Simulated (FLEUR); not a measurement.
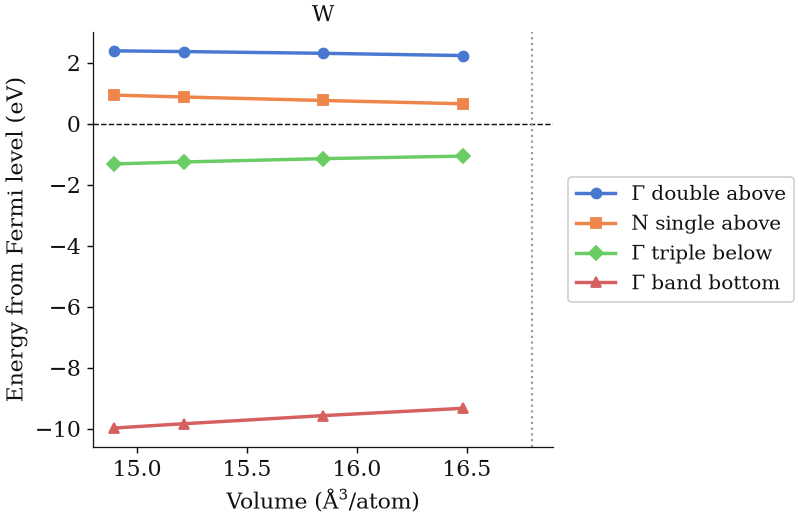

Levels at named k points against volume, from the Fermi level of each run. Each is named by its point, its degeneracy (spin aside) and its side of the Fermi level at the middle volume, where it is the nearest level on that side; the band bottom is the lowest valence level above the core-like shells. One run is left out (dotted line).

System: bcc W, space group Im-3m (No. 229), 1 atom in the primitive cell. The cell is scaled at fixed shape and fractional positions; at the middle volume, cubic a = 3.165 Å. FLEUR MaX-R8.1 (later development tree); AM05, all-electron, no spin polarisation, no spin-orbit coupling, 12×12×12 k mesh, Fermi-Dirac smearing of 0.05 eV.

```csv
volume,Γ double above (eV),N single above (eV),Γ triple below (eV),Γ band bottom (eV)
14.90 Å³/atom,2.39,0.94,−1.32,−9.98
15.21 Å³/atom,2.37,0.88,−1.25,−9.84
15.85 Å³/atom,2.31,0.77,−1.14,−9.57
16.48 Å³/atom,2.24,0.66,−1.06,−9.33
```

Estimate the levels at 16.80 Å³/atom.

Answer. Fits against the logarithm of the volume give +2.21 eV for Γ double above, +0.60 eV for N single above, −1.01 eV for Γ triple below and −9.21 eV for Γ band bottom. The run gives +2.20, +0.60, −1.03 and −9.22 eV; the largest miss is 0.02 eV.

How does the occupied bandwidth scale with volume?

Answer. The Fermi level lies 9.98 eV above the band bottom at the smallest volume and 9.22 eV at the largest, a power law of about V^−0.66.

Spin-orbit coupling is left out, which matters for W. The Fermi level is that of this mesh and smearing.

Timing: 5 timed runs behind this (AM05 equation of state) took 9.7 to 11 s of wall time each (median 11 s), on one thread of Arm Neoverse V2. Launch command: `inpgen -f crystal.txt -profile fastHighL; fleur_MPI`. The hosts were shared, so the times are rough.
